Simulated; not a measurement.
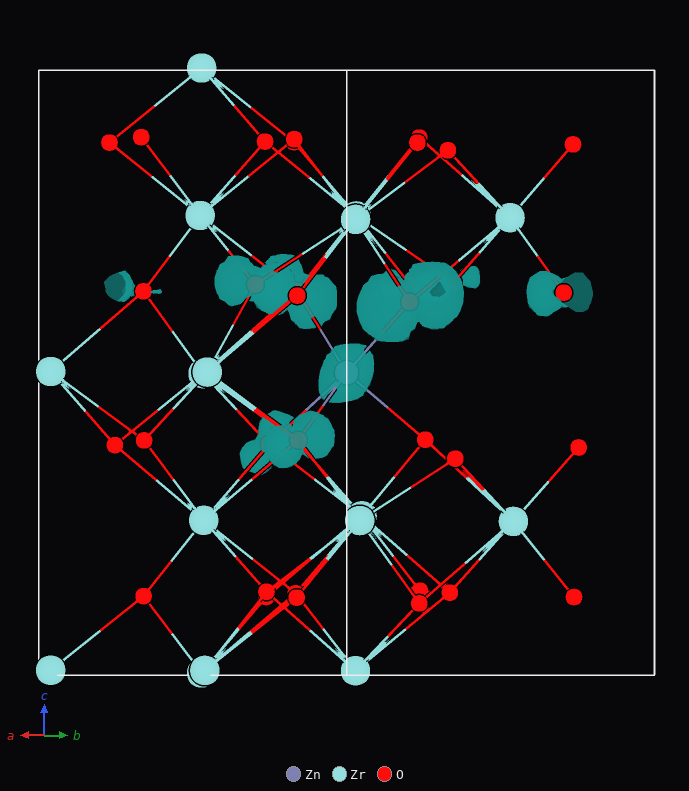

Figure 1: Zn on a zirconium site in ZrO2 (48-site supercell, charge −1 at the neutral defect's positions). Spin density (up less down): teal surfaces at +0.05, none at −0.05 e/Å³, in the supercell (defect at the centre) seen along [110].

Host space group P4_2/nmc; k mesh 2×2×1, Gaussian smearing of 0.05 eV; spin-polarised; the charge is compensated by a uniform background, with no correction for the cell's size. Periodic copies of the defect are only 7.3 Å apart, so its states may overlap. The defect started at one place with small seeded moments; other sites and spin states weren't tried.

These are results of an electronic-structure code, DFT PBE, scalar-relativistic, plane waves, PAW, not measurements.

Core electrons are frozen (PAW), so the fields are smoothed inside the atomic spheres.

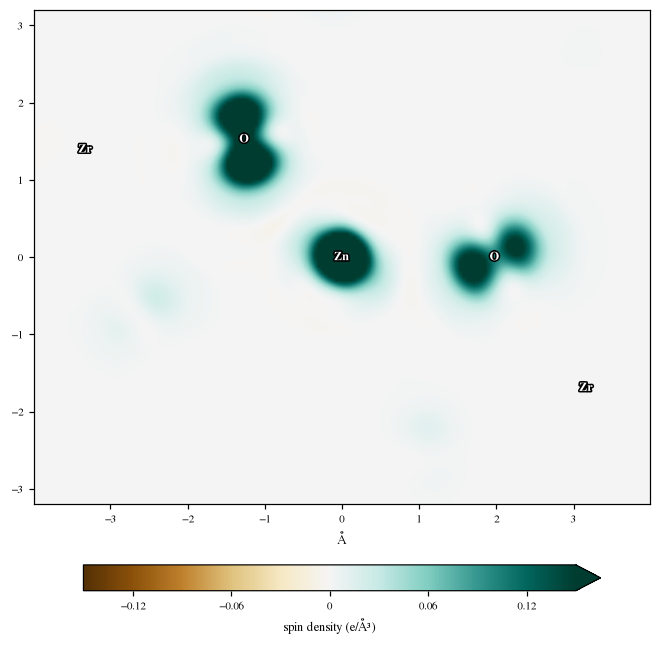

Second picture: a map on a plane through the defect site (centre) and two of its neighbours; periodic copies of the defect may show near the edges.

Question: What does the spin density show?

Answer: The supercell carries 1.0 μB.
The unpaired spin is localised: about 85 % of it stands above the even share that like atoms far from the site hold, and about 65 % lies on the six atoms within 2.2 Å of the site, out of 48. The largest shares are on one O atom 2.0 Å from the site (30 %), one O atom 2.0 Å from the site (10 %), one O atom 2.6 Å from the site (10 %) and the Zn atom at the site (10 %).
Shares are sums over atomic cells sized by the Bader volumes.

Time and hardware: 3 timed runs behind this (inputs of 48 atoms) took 6.2 s to 13 min of wall time each, on 4 threads of Arm Neoverse V1. Launch command: `dft run input.yaml --threads 4 --pin off --max-ram 10240MiB --backend cpu --events-out ev --progress --plain --runs-dir out`. The hosts were shared with other jobs. The program was a development build.
